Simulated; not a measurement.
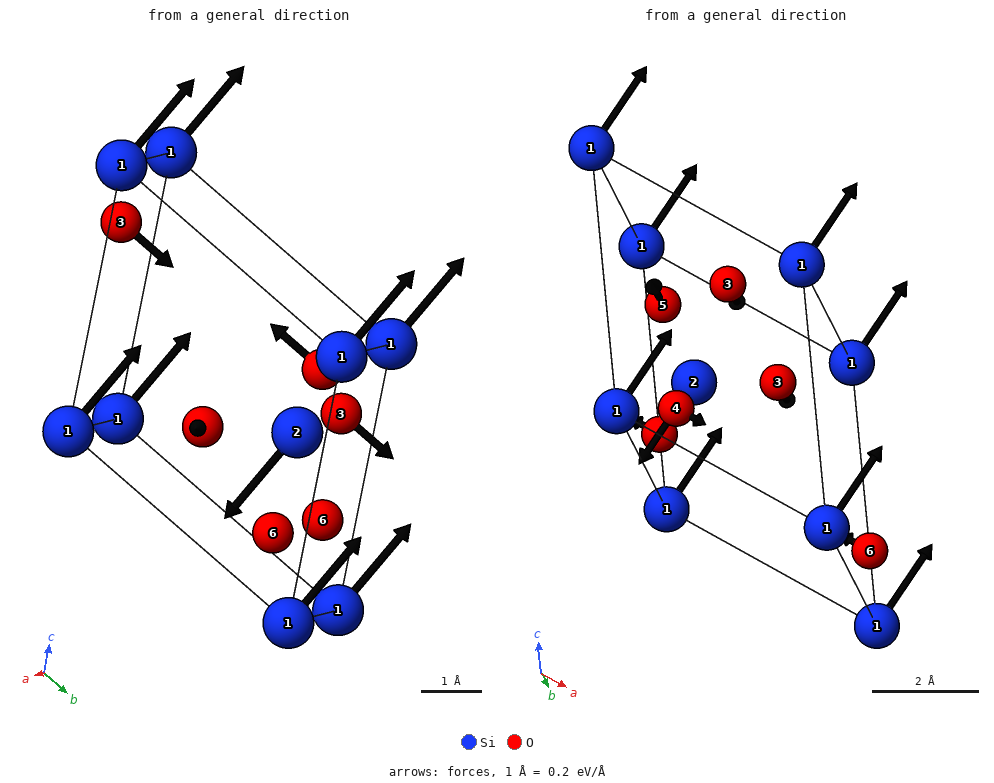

The figure gives a spheres-only picture of the atoms, viewed from two general directions. The cell (the run's own, in a reduced setting) is drawn as a box. The arrows are the computed forces on the atoms.

System: SiO$_{2}$. Electronic-structure method: DFT LDA, scalar-relativistic, plane waves, PAW. Parameters: wavefunction cutoff 420 eV, k-points about 0.23 Å⁻¹ apart, Gaussian smearing of 0.05 eV, no spin polarisation.

> Are the atoms in equilibrium?

No. The atoms still feel forces of up to about 0.3 eV/Å, far above a usual threshold of 0.01 to 0.03 eV/Å.

> Name the atom under the greatest force.

Si1 and Si2, about 0.3 eV/Å.

The structure was taken from a structure as deposited in the Crystallography Open Database. The cell was then strained or its atoms displaced on purpose. A calculation with the program used it as input.

Timing: the LDA single point behind this (6 atoms in its input) took 7.7 s of wall time on one thread of Intel Xeon 6975P-C (Granite Rapids), with a peak memory of 0.43 GiB. The host was shared, and the program was a development build.
